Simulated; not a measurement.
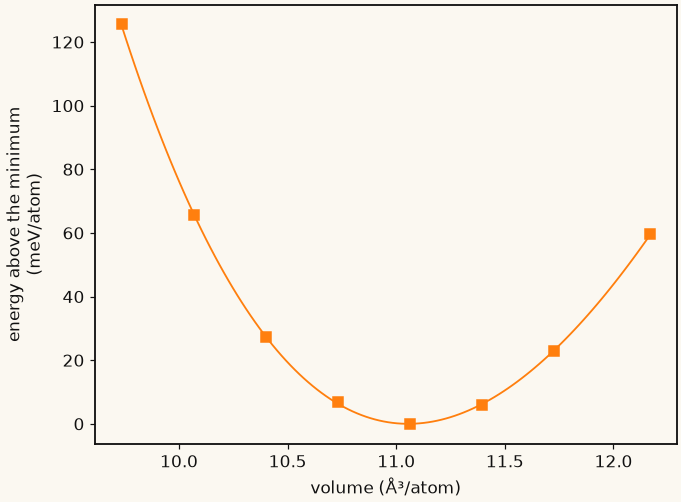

The picture above shows the energy above the minimum against volume.

Computed with an electronic-structure code: third-order Birch-Murnaghan fit to density functional energies at scaled volumes of the given relaxed cell, shape and atoms relaxed at each volume (as far as symmetry leaves them free); energies count from the fitted minimum; plane waves with PAW datasets, Γ-centred k mesh. Level: r2SCAN, collinear spin. The state reached is ferromagnetic.

Q: For which of these solids was it computed?
A. FeCo₃, Pm-3m (No. 221)
B. MnPt₃, Pm-3m (No. 221)
C. Ti₃Al, Fm-3m (No. 225)

A: A, FeCo₃: energy above the minimum from 0.0 meV/atom to 125.5 meV/atom, V0 11.06 Å³/atom, B0 202 GPa. The others give: MnPt₃, energy above the minimum from 0.1 meV/atom to 198.5 meV/atom, V0 14.93 Å³/atom, B0 226 GPa; Ti₃Al, energy above the minimum from 0.0 meV/atom to 105.3 meV/atom, V0 16.85 Å³/atom, B0 114 GPa.

For FeCo₃, limits of the calculation: state may not be the lowest.

For MnPt₃, limits of the calculation: state may not be the lowest.

For Ti₃Al, limits of the calculation: state may not be the lowest.

Wall-clock times with 4 atoms in the input, where recorded: r2SCAN single point (21 runs), 94 s to 7.6 min each; r2SCAN cell relaxation (3 runs), 3.3 to 5.3 min each. They ran on one thread of various AMD EPYC, Arm Neoverse and Intel Xeon processors. Each time covers all that its run computed. The hosts were shared with other jobs. The program was a development build.
